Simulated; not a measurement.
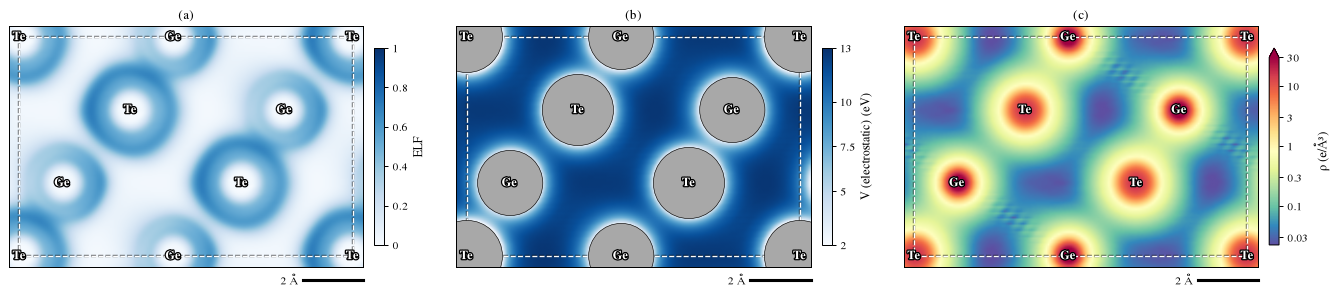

The picture shows: GeTe. (a) electron localisation function; (b) electrostatic potential (local pseudopotential plus Hartree) felt by an electron; (c) valence electron density on the (110) plane of the conventional cell. Grey discs cover the atomic cores in the potential map.

Space group R3m; a structure from a database of computed crystals, not necessarily the ambient phase.

Level of theory: the program Kohn-Sham DFT of a periodic cell, PBEsol with D3(BJ), built-in PAW.

The calculation's input:

```
crystal:
  lattice:
    - [2.0944933972, 1.2092563267, 3.6790257848]
    - [-2.0944933972, 1.2092563267, 3.6790257848]
    - [0.0, -2.4185126534, 3.6790257848]
  atoms:
    - { symbol: Te, position: [0.47122319, 0.47122319, 0.47122319] }
    - { symbol: Ge, position: [0.00777681, 0.00777681, 0.00777681] }
hamiltonian:
  xc: pbesol
  pseudopotentials: { kind: paw }
  dispersion: d3bj
kpoints:
  mp_grid: { grid: [8, 8, 8] }
scf:
  occupations: { method: fermi_dirac, width: 0.05 }
output:
  forces: true
  stress: true
  eigenvalues: true
  write_density: true
  write_potential: true
  elf: true
  volumetric_format: npy
```

Run with:

```sh
dft run input.yaml --threads 2 --pin off --max-ram 5120MiB --backend cpu --events-out ev --progress --plain --runs-dir out
```

Below, planes, directions and counts refer to the conventional cell (a = 4.19 Å, b = 4.19 Å, c = 11.04 Å, α = 90.00°, β = 90.00°, γ = 120.00°).

### Read the bonding off the picture.

- The section cuts through Te and Ge sites.
- Ge–Te (2.81 Å): ρ is about 0.35 e/Å³ halfway; the ELF peaks at about 0.65 in the valence shell of Te, 1.3 Å from its nucleus, and is about 0.65 at the midpoint.
- Between the atoms the lowest density in this plane is 0.02 e/Å³.
- Outside the cores the potential energy rises away from the atoms and is highest about 2.5 Å from the nearest atoms; its zero is arbitrary.

Cost: the PBEsol+D3(BJ) single point behind this (2 atoms in its input) took 4.4 s (wall time) on 2 threads of Arm Neoverse V1, with a peak memory of 0.39 GiB. The host was shared, so the time is rough. The program was a development build.
